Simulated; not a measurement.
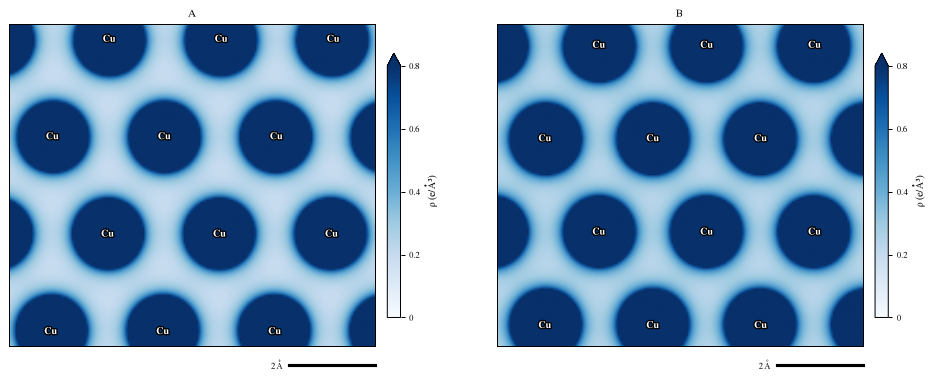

Cu. The valence pseudo-density of two cells that differ in size and shape, on the (111) plane of each (indices in the axes of the calculation cell), at one length scale and on one colour scale; one has 11.3 and the other 12.7 Å³ an atom.

Method: DFT PBE, scalar-relativistic, plane waves, PAW.

The larger cell:

```xyz
1
Lattice="0.0000 1.8617 1.8346 1.8617 0.0000 1.8346 1.8617 1.8617 0.0000" Properties=species:S:1:pos:R:3 pbc="T T T"
Cu    0.0000    0.0000    0.0000
```

The smaller cell: a = 2.518 Å, b = 2.518 Å, c = 2.518 Å, α = 60.00°, β = 60.00°, γ = 60.00°.

**Which is the denser cell? Describe the effect of the change.**

Panel B is the smaller cell, by 11 % in volume. From the larger cell to the smaller, one Cu–Cu contact goes from 2.63 to 2.52 Å, and the density at its midpoint from 0.24 to 0.29 e/Å³; the pressure goes from −7 to 9 GPa.

Cost: of two timed runs behind this (PBE single point), the shorter took 6.6 s of wall time and the longer 18 s, on one thread of Intel Xeon Platinum 8259CL (Skylake/Cascade Lake). The hosts were shared, so the times are rough. The program was a development build.
